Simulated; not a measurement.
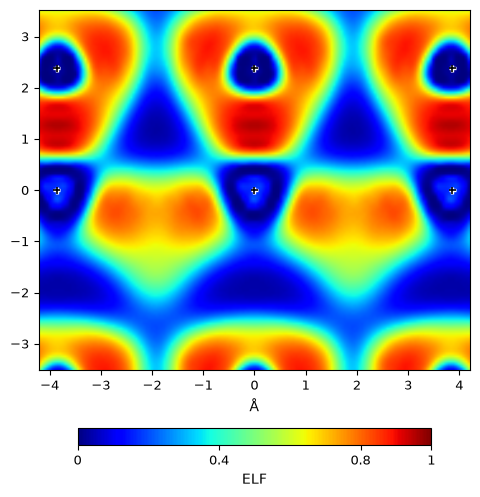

The ELF on a plane through atoms (crosses mark nuclei in the plane).

All numbers below come from DFT PBEsol, scalar-relativistic, plane waves, PAW.

Candidates:
A. AlP, a = 3.86 Å, b = 3.86 Å, c = 6.34 Å, α = 90.00°, β = 90.00°, γ = 120.00°. Space group P6₃mc; a cell that goes back to a database of computed crystals (as listed there, or changed since), not necessarily the ambient phase.
B. CaGe₂Pd₂, a = 4.27 Å, b = 4.27 Å, c = 13.09 Å, α = 90.00°, β = 90.00°, γ = 90.00°. Space group P4mm; a cell that goes back to a database of computed crystals (as listed there, or changed since), not necessarily the ambient phase; not relaxed (largest force 1.2 eV/Å); computed pressure about −4 GPa in this cell.

Q: Which candidate gave the map?

A: Candidate A: AlP on the (100) plane of the conventional cell, which holds Al and P. Al–P (2.38 Å): the ELF peaks at about 0.95 between the atoms; localised, covalent bonding.

Timing: of two timed runs behind this (inputs of 4 to 10 atoms), the shorter took 9.2 s of wall time and the longer 60 s, on 2 to 4 threads of Intel Xeon Platinum 8259CL (Skylake/Cascade Lake) or Intel Xeon at 2.8 GHz (Skylake/Cascade Lake). The hosts were shared, and the program was a development build.
